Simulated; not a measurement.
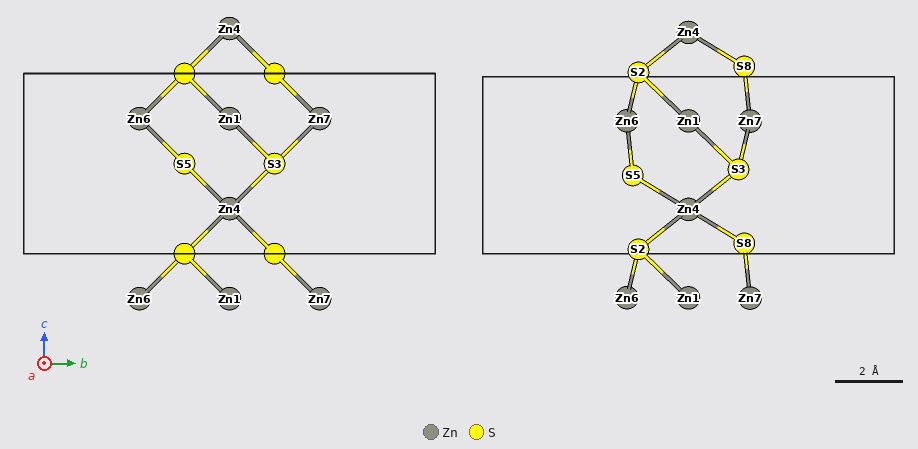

Two geometries of a wire of composition ZnS, drawn at one scale. One is the start of a relaxation, the other its converged end. A ball-and-stick model of the cell of the calculation, with the vacuum cut short, seen along the a axis.

The calculation used DFT PBE, scalar-relativistic, plane waves, PAW. Set-up: plane-wave cutoff 420 eV; k-point mesh 1 × 1 × 6; occupations gaussian; smearing width 0.05 eV; collinear spin; cell relaxed at fixed a, b, alpha, beta, gamma; force threshold 0.02 eV/Å; at most 45 steps.

> Which of the two is the end point?

The right one is the relaxed one. Case: wire along [0 0 1], 8 atoms a period. The largest moves relative to the structure's centre, 0.86 Å, are those of Zn6 and Zn7. Largest moves by element: Zn 0.86 Å, S 0.45 Å. Along the periodic axis the drawn cell goes c 5.443 → 5.347 Å (−1.8 %). Near-neighbour distances that change, for instance: S2–Zn4 2.357 → 2.646 Å, S5–Zn6 2.357 → 2.116 Å, Zn1–S2 2.357 → 2.166 Å, S2–Zn6 2.357 → 2.220 Å. Among the angles between lasting bonds that change: S3–Zn7–S8 109.5° → 163.1°, S2–Zn1–S3 109.5° → 152.8°, Zn1–S3–Zn7 109.5° → 80.7°. The energy falls by 3.581 eV per cell of the calculation in 7 accepted moves (8 points after the start). Largest force component: 2.2 eV/Å at the start, 0.019 eV/Å at the end. At 1 point the geometry stayed and the basis and grid were re-selected for the new cell (energy shift of 1.0 meV per cell of the calculation at most each time). The program noted that the starting moments weren't kept.

Run time: the PBE cell relaxation behind this (8 atoms in its input) took 49 s of wall time on 4 threads of AMD EPYC 9R45 (Zen 5), with a peak memory of 1.7 GiB. Command: `dft run input.yaml --threads 4 --pin off --max-ram 9216MiB --backend cpu --events-out ev --progress --plain --runs-dir out`. The host was shared, so the time is rough. The program was a development build.
